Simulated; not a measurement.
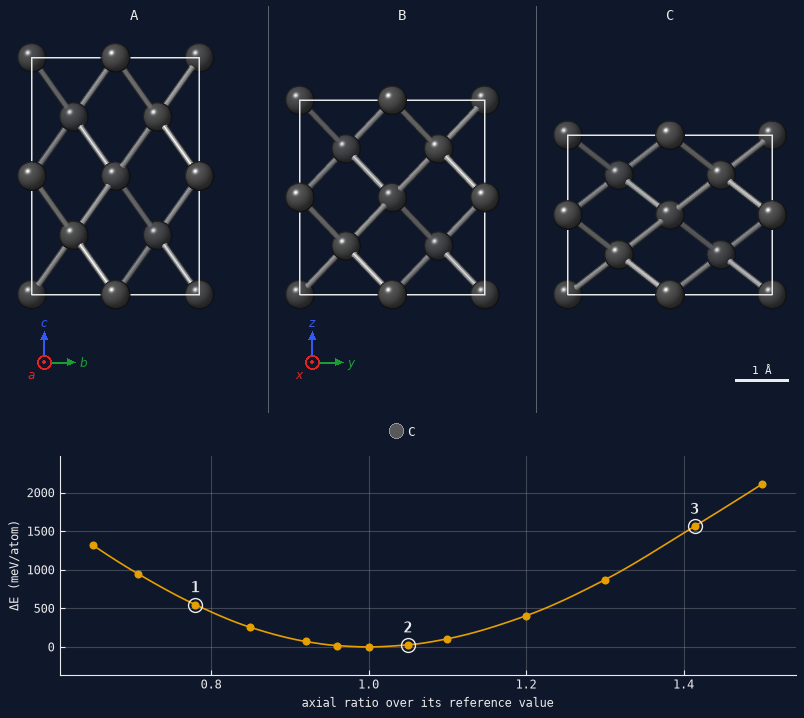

Energy scan for a crystal of C (Fd-3m), in which the ratio of the cell's length along z to its lengths across, counted as 1 for the reference, is changed at fixed volume (a tetragonal or Bain path), with the atoms kept at their fractional coordinates. x, y and z are the Cartesian axes of the input. The frames are shuffled; the numbered points of the plot belong to them. A ball-and-stick model of the conventional cell (4 times the calculation's cell), seen along the a axis. Lengths and directions refer to the drawn axes.

Theory: DFT PBEsol, scalar-relativistic, plane waves, PAW. Set-up: plane-wave cutoff 420 eV; k-point mesh 12 × 12 × 12; occupations gaussian; smearing width 0.05 eV; no spin polarisation. Energies (free energies at the smearing named) are counted from the relaxed crystal.

**Match the frames to the points.**

Point 1 is frame C (the relative ratio 0.78, 548 meV/atom); 2 is frame B (the relative ratio 1.05, 27 meV/atom); 3 is frame A (the relative ratio 1.414, 1563 meV/atom). The lowest computed point lies at the relative ratio 1.00 (0 meV/atom). At the ends of the scan the energy is 1318 meV/atom (0.65) and 2112 meV/atom (1.50). The distortion takes the space group from Fd-3m to I4_1/amd. At the relative ratio 1.50 the cell of the drawing goes a 3.554 → 3.105 Å, b 3.554 → 3.105 Å, c 3.554 → 4.657 Å. The band gap on the mesh, 4.07 eV in the reference, closes at 0.65, 0.707, 0.78, 1.414, 1.50.

Cost: 13 of the runs behind this (PBEsol single point; inputs of 2 atoms) took 0.99 to 2 s of wall time each (median 1.5 s), on one thread (processor not recorded). The program was a development build.
